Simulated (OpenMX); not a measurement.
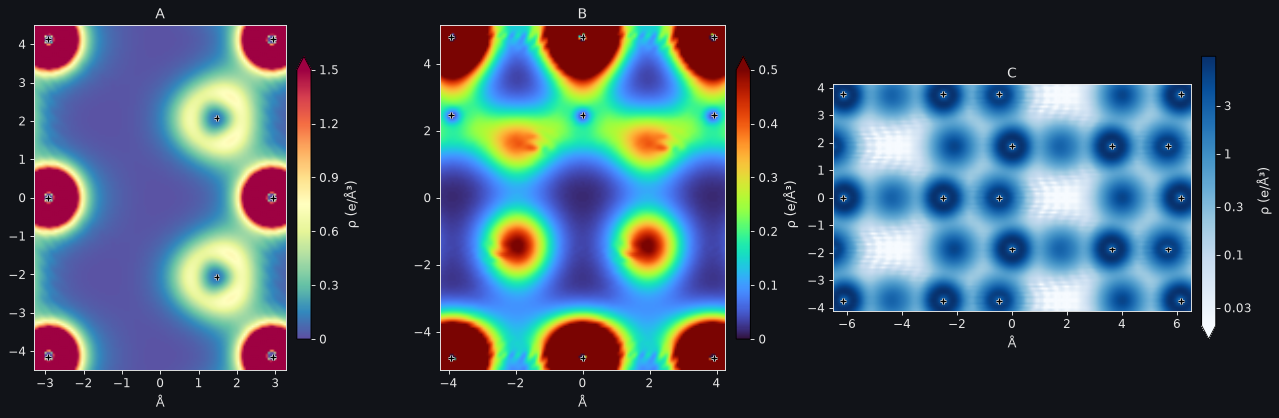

The valence electron density of 3 systems, each on a plane through atoms (crosses mark nuclei in the plane).

Theory: Kohn-Sham DFT of a periodic cell, PBE, OpenMX 2013 PBE set in OpenMX.

System 1: BeTe, the (101) plane of the conventional cell. Space group Cm; changed on purpose from its base cell (atoms moved at random by about 0.05 A); not relaxed (largest force 0.7 eV/Å); computed pressure about 6 GPa in this cell.

```
Te Be
1.0
     5.54000    2.77000   -2.77000
     0.00000    2.77000    2.77000
     0.00000   -2.77000    2.77000
Te Be
2 2
Direct
  0.24394 0.00000 0.75807
  0.74394 0.50000 0.75807
  0.99316 0.00044 0.98669
  0.49316 0.50044 0.98669
```

System 2: InP, the (011) plane of the conventional cell. Space group F-43m; computed pressure about 5 GPa in this cell.

```
In P
1.0
     5.86100    0.00000    0.00000
     0.00000    0.00000   -5.86100
     0.00000    5.86100    0.00000
In P
4 4
Direct
  0.50000 0.50000 0.00000
  0.00000 0.50000 0.50000
  0.00000 0.00000 0.00000
  0.50000 0.00000 0.50000
  0.75000 0.75000 0.25000
  0.25000 0.75000 0.75000
  0.25000 0.25000 0.25000
  0.75000 0.25000 0.75000
```

System 3: TiO$_{2}$, the (001) plane of the conventional cell. Space group C2/m; a structure from a database of computed crystals, not necessarily the ambient phase; not relaxed (largest force 0.4 eV/Å).

```cif
data_structure
_symmetry_space_group_name_H-M 'P 1'
_symmetry_Int_Tables_number 1
_cell_length_a 12.3072
_cell_length_b 3.7669
_cell_length_c 6.6162
_cell_angle_alpha 90.000
_cell_angle_beta 106.945
_cell_angle_gamma 90.000
_cell_volume 293.41
loop_
_atom_site_label
_atom_site_type_symbol
_atom_site_fract_x
_atom_site_fract_y
_atom_site_fract_z
_atom_site_occupancy
Ti1 Ti 0.40007 0.50000 0.28960 1
Ti2 Ti 0.90007 0.00000 0.28960 1
Ti3 Ti 0.19529 0.00000 0.28376 1
Ti4 Ti 0.69529 0.50000 0.28376 1
Ti5 Ti 0.09993 0.00000 0.71040 1
Ti6 Ti 0.59993 0.50000 0.71040 1
Ti7 Ti 0.30471 0.50000 0.71624 1
Ti8 Ti 0.80471 0.00000 0.71624 1
O1 O 0.36193 0.00000 0.29340 1
O2 O 0.86193 0.50000 0.29340 1
O3 O 0.26349 0.00000 0.65250 1
O4 O 0.76349 0.50000 0.65250 1
O5 O 0.36719 0.50000 0.99529 1
O6 O 0.86719 0.00000 0.99529 1
O7 O 0.23651 0.50000 0.34750 1
O8 O 0.73651 0.00000 0.34750 1
O9 O 0.44165 0.50000 0.63002 1
O10 O 0.94165 0.00000 0.63002 1
O11 O 0.13281 0.00000 0.00471 1
O12 O 0.63281 0.50000 0.00471 1
O13 O 0.13807 0.50000 0.70660 1
O14 O 0.63807 0.00000 0.70660 1
O15 O 0.05835 0.00000 0.36998 1
O16 O 0.55835 0.50000 0.36998 1
```

Match each panel to its system.

Panel A is system 2, InP: the plane holds In and P. In–P (2.54 Å): the density is about 0.42 e/Å³ at the midpoint. Panel B is system 1, BeTe: the plane holds Te and Be. Be–Te (2.34 Å): ρ is about 0.54 e/Å³ halfway. Panel C is system 3, TiO$_{2}$: the plane holds Ti and O. Ti–O (1.94 Å): ρ at the midpoint is about 0.69 e/Å³.

Wall time of the runs: PBE band structure (2 atoms), 76 s; PBE single point (2 runs, 2 to 12 atoms), 62 s to 13 min each. They ran on one thread of Arm Neoverse V1 or Arm Neoverse V2. Launch command of the longest: `openmx TiO2.dat -nt 1 > TiO2.std`. The times give a sense of scale, and aren't a controlled comparison. The hosts were shared, so the times are rough.
